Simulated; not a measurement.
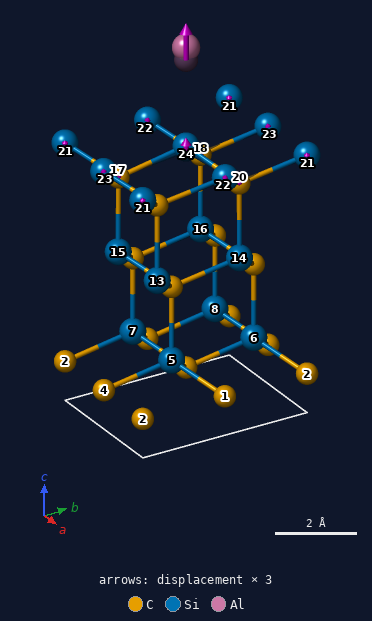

A constrained relaxation of a slab of composition AlSi12C12 (cut from the F-43m phase). The starting structure is drawn faded, the final one solid; purple arrows show the displacements, 3 times their true length.

Style: ball-and-stick. Shown: the cell of the calculation, outlined in the plane, without the vacuum (origin shifted), slightly off an axis.

Case: Al put at a top Si site. The slab is the (1 1 1) face of SiC with Al on it. 12 atoms are held fixed.

All numbers below come from DFT PBE+D3(BJ), scalar-relativistic, plane waves, PAW. Set-up: plane-wave cutoff 420 eV; k-point mesh 6 × 6 × 1; occupations gaussian; smearing width 0.05 eV; collinear spin; dipole correction; atoms relaxed in a fixed cell; force threshold 0.03 eV/Å; at most 70 steps.

Which element moves most?

Answer. Aluminium: up to 0.32 Å, against 0.11 Å for silicon.

What happened in the run?

Answer. The atom that moves furthest is the Al atom (0.32 Å along the normal (+c)). By element the largest moves are Al 0.32 Å, Si 0.11 Å, C 0.03 Å. The lattice vectors keep their values. Some distances before and after: C–Si 1.964 → 1.913 Å, C–Si 1.851 → 1.893 Å, C–Si 1.964 → 1.934 Å, C–Si 1.851 → 1.866 Å. Bond angles that change, for instance: Si–C–Si 106.4° → 110.6°, C–Si–C 112.3° → 108.4°, Si–C–Si 112.3° → 110.1°. After 4 geometry steps the energy has fallen by 0.304 eV per cell of the calculation. The largest force component goes from 1.5 to 0.013 eV/Å.

Limits of the set-up: the periodic images lie only 6.1 Å apart, so the values are limited by the cell's size.

Time and hardware: the PBE+D3(BJ) relaxation behind this (25 atoms in its input) took 2.9 min of wall time on 4 threads of Arm Neoverse V1, with a peak memory of 2 GiB. The command was `dft run input.yaml --threads 4 --pin off --max-ram 10240MiB --backend cpu --events-out ev --progress --plain --runs-dir out`. The host was shared, and the program was a development build.
